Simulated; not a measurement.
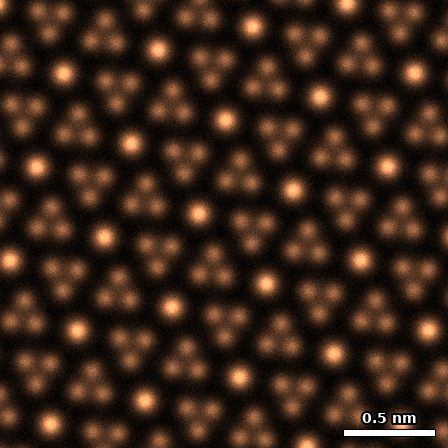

iDPC-like image of a crystal. Simulated as the projected potential of neutral atoms (B = 0.8 Å²) blurred by a 0.57 Å probe, the thin-sample limit of integrated differential phase contrast. Shot noise was added.

Give the net of the columns and its spacings.

Answer. The pattern repeats on a hexagonal net with a repeat of 5.4 Å.

What is the plane group of the image?

Answer. p6: sixfold points, no mirror.

How many columns does the smallest repeating cell hold, and how many levels of brightness?

Answer. 7 columns in the primitive cell of 25.5 Å², with 2 levels of brightness (about 100, 50 % of the brightest, counted from the darkest point).

The crystal is Si (Ia-3, No. 206) seen along [111]. Atomic positions: the geometry relaxed with the program, DFT r2SCAN, scalar-relativistic, plane waves, PAW.

Cost: the r2SCAN cell relaxation behind this (8 atoms in its input) needed 46 s on one thread (processor not recorded). The program was a development build.
